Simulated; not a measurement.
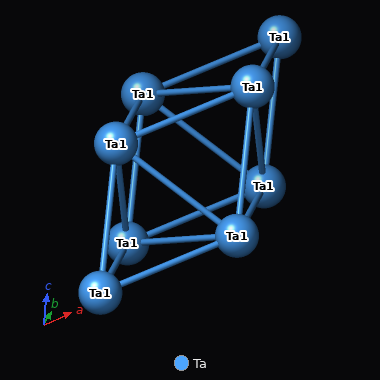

The system is Ta (Fm-3m, No. 225; 1 atom in the cell); the picture shows the reference structure. The cell is strained homogeneously, by one strain along x and y and another along z, with fractional coordinates fixed (x, y and z along the cube axes). Coordinates scanned: (1) strain along x and y; (2) strain along z. The scan uses a 5 × 5 grid. Energies: meV/atom, counted from the unstrained cell. The reference cell is the one listed in the database, not relaxed at this level. The calculation used an electronic-structure code, DFT PBEsol, scalar-relativistic, plane waves, PAW. Settings: cutoff 420 eV, k-mesh 20×20×20, gaussian smearing 0.15 eV, no spin polarisation.

Its coordinates:

```xyz
1
Lattice="0.0000 2.1100 2.1100 2.1100 0.0000 2.1100 2.1100 2.1100 0.0000" Properties=species:S:1:pos:R:3 pbc="T T T"
Ta    0.0000    0.0000    0.0000
```

Range: strain along x and y from −5.0 to 5.0 %; strain along z from −5.0 to 5.0 %.

> Predict the map.

The lowest grid point is at strain along x and y = −5.0 %, strain along z = 5.0 %, −53 meV/atom from the unstrained cell. It lies at the edge of the scanned range, so the true minimum may lie outside. The energy also falls towards the edge at strain along x and y = 2.5 %, strain along z = −5.0 % (19 meV/atom above the lowest), where a further well may lie outside the range. The highest grid point, strain along x and y = 5.0 %, strain along z = 5.0 %, lies 369 meV/atom above the lowest.

```csv
"strain along z ↓, strain along x and y →",−5.0,−2.5,0.0,2.5,5.0
5.0,−53,−24,51,166,316
2.5,−18,−23,21,109,235
0.0,32,−10,0,58,157
−2.5,98,13,−14,11,81
−5.0,176,44,−24,−35,6
```

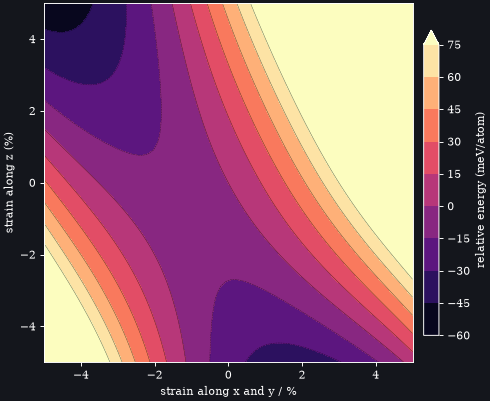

In the figure: filled contours, one colour for all values above the top of the scale. Between grid points the surface is interpolated.
